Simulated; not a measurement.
Consider GaAs (slab).

Input

```
crystal:
  lattice:
    - [4.0626003666, 0.0, 0.0]
    - [-2.0313001833, 10.5549453687, 0.0]
    - [0.0, 0.0, 29.0908557212]
  atoms:
    - { symbol: As, position: [0.6705779468, 0.3343025517, 0.257940837] }
    - { symbol: As, position: [0.0019724455, -0.0001344201, 0.2585866435] }
    - { symbol: As, position: [0.3382293808, 0.66532073, 0.259889764] }
    - { symbol: Ga, position: [0.4461169001, 0.8885722283, 0.2852893626] }
    - { symbol: Ga, position: [0.7824312128, 0.5540515811, 0.2866464972] }
    - { symbol: Ga, position: [0.1142977448, 0.2227846175, 0.2845284258] }
    - { symbol: As, position: [0.7857159106, 0.5549401884, 0.3752913535] }
    - { symbol: As, position: [0.118131091, 0.2233996347, 0.3731465751] }
    - { symbol: As, position: [0.441766688, 0.8880946953, 0.3739570156] }
    - { symbol: Ga, position: [0.562300841, 0.111369555, 0.3993568609] }
    - { symbol: Ga, position: [0.8849907824, 0.7778025347, 0.4016242327] }
    - { symbol: Ga, position: [0.231505395, 0.443581445, 0.4022819023] }
    - { symbol: As, position: [0.8779589517, 0.7783954532, 0.4896918023] }
    - { symbol: As, position: [0.2484534178, 0.4438154359, 0.4903901567] }
    - { symbol: As, position: [0.5573070852, 0.110296761, 0.4867335397] }
    - { symbol: Ga, position: [0.7018777435, 0.3285179777, 0.5188565909] }
    - { symbol: Ga, position: [-0.0004837197, 0.0032196975, 0.5174406852] }
    - { symbol: Ga, position: [0.317793299, 0.6668650471, 0.5199403777] }
basis:
  ecutwfc: 420
kpoints:
  mp_grid: { grid: [9, 4, 1] }
hamiltonian:
  xc: pbe
scf:
  occupations: { method: gaussian, width: 0.1 }
output:
  forces: true
  stress: true
  eigenvalues: true
  write_density: true
  write_potential: true
  elf: true
  volumetric_format: npy
efield:
  axis: 3
  dipole_correction: true
  ramp_width: 0.04
```

Command:

```sh
dft run input.yaml --threads 8 --pin off --max-ram 20480MiB --backend cpu --events-out ev --progress --plain --runs-dir out
```

Not relaxed (largest force component 0.8 eV/Å).

Level of theory: DFT PBE, scalar-relativistic, plane waves, PAW.

Q: What will maps of the valence pseudo-density and electron localisation function show?

A: Ga–As (2.56 Å): the density is about 0.39 e/Å³ at the midpoint; the ELF is about 0.65 at the midpoint.

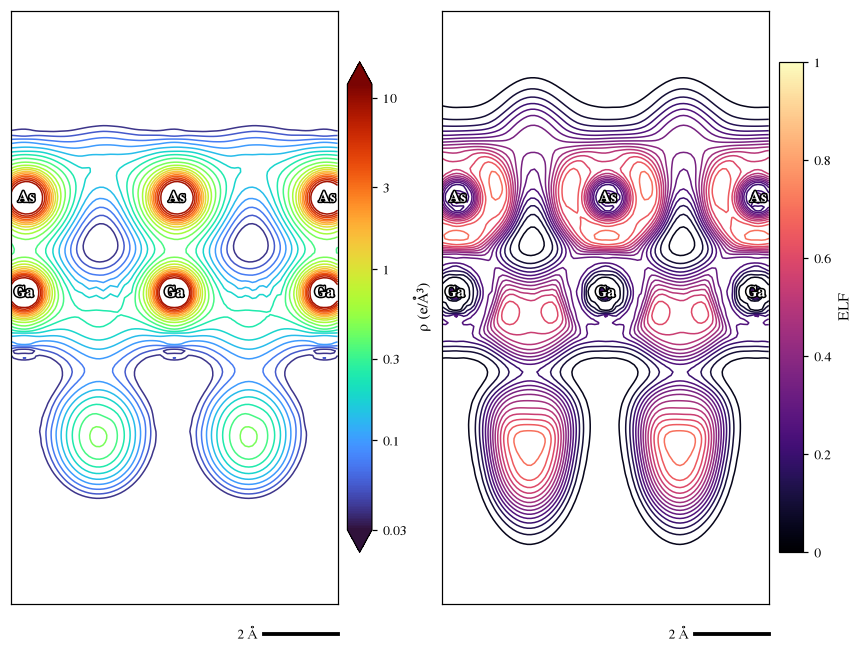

Computed valence pseudo-density and electron localisation function on the (010) plane of the calculation cell, a cut from vacuum to vacuum, in this order. 

In a PAW calculation such maps are meaningful between the atoms, not at the nuclei.

The PBE single point behind this (18 atoms in its input) took 77 s on 8 threads of Intel Xeon Platinum 8259CL (Skylake/Cascade Lake), with a peak memory of 7.4 GiB. The host was shared, so the time is rough. The program was a development build.
